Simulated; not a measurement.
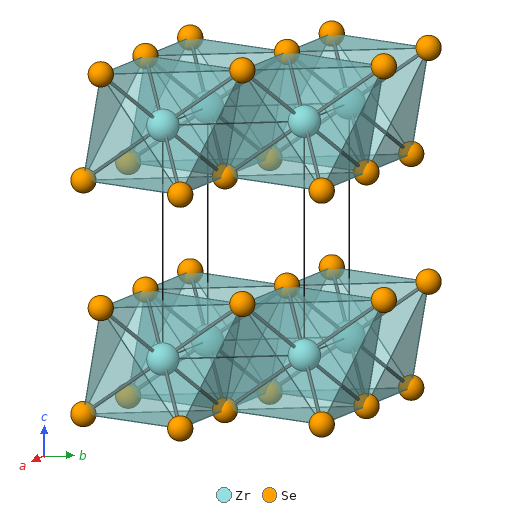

System: ZrSe₂, space group P-3m1 (No. 164). The picture shows the conventional cell.

Structure:
```
Zr Se
1.0
     3.79800    0.00000    0.00000
    -1.89900    3.28916    0.00000
     0.00000    0.00000    6.19200
Zr Se
1 2
Direct
  0.00000 0.00000 0.00000
  0.66667 0.33333 0.75000
  0.33333 0.66667 0.25000
```

Computed with an electronic-structure code: all-electron LAPW DFT, no spin polarisation; energies at scaled volumes of the given cell, shape and fractions fixed, counted from the fit's minimum, third-order Birch-Murnaghan fit. Level: LDA.

```json
{"setting": "k mesh", "value": "8×8×5"}
{"setting": "occupations", "value": "Fermi–Dirac"}
{"setting": "smearing width", "value": "0.05 eV"}
{"setting": "potentials", "value": "all electron LAPW, scalar relativistic"}
{"setting": "program settings", "value": "basis error eV/atom 0.002"}
```

Describe the result: the energy and pressure against volume. The volume takes the values 24.24, 24.75, 25.27, 25.78, 26.30, 26.82, 27.33 Å³/atom.

A third-order Birch–Murnaghan fit gives V0 = 24.78 Å³/atom, B0 = 86.5 GPa and B′ = 4.1. The energy is 3.39 meV/atom at volume 24.24 Å³/atom and 59.79 meV/atom at 27.33 Å³/atom; the lowest computed point is at volume 24.75 Å³/atom (0.01 meV/atom), in a single well. The pressure falls from 2.03 GPa at volume 24.24 Å³/atom to −6.91 GPa at 27.33 Å³/atom, and changes sign near 24.79 Å³/atom.

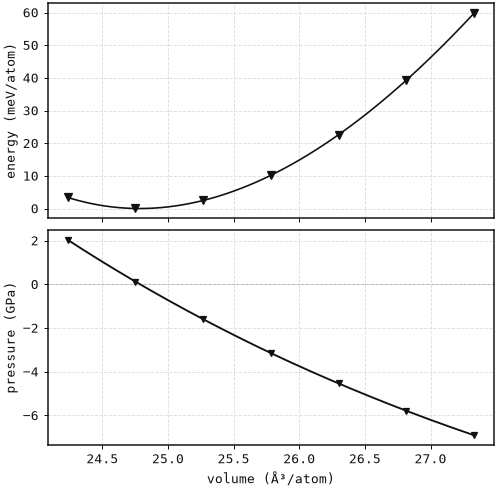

Keep in mind: the atomic fractions, and in a volume scan the shape, are frozen while scaling, which makes layered, chain and framework solids too stiff.

Time and hardware: a run of the LDA equation of state behind this (3 atoms in its input) took 1.8 min of wall time on 2 threads of Intel Xeon Platinum 8375C (Ice Lake). The host was shared with other jobs. The program was a development build.
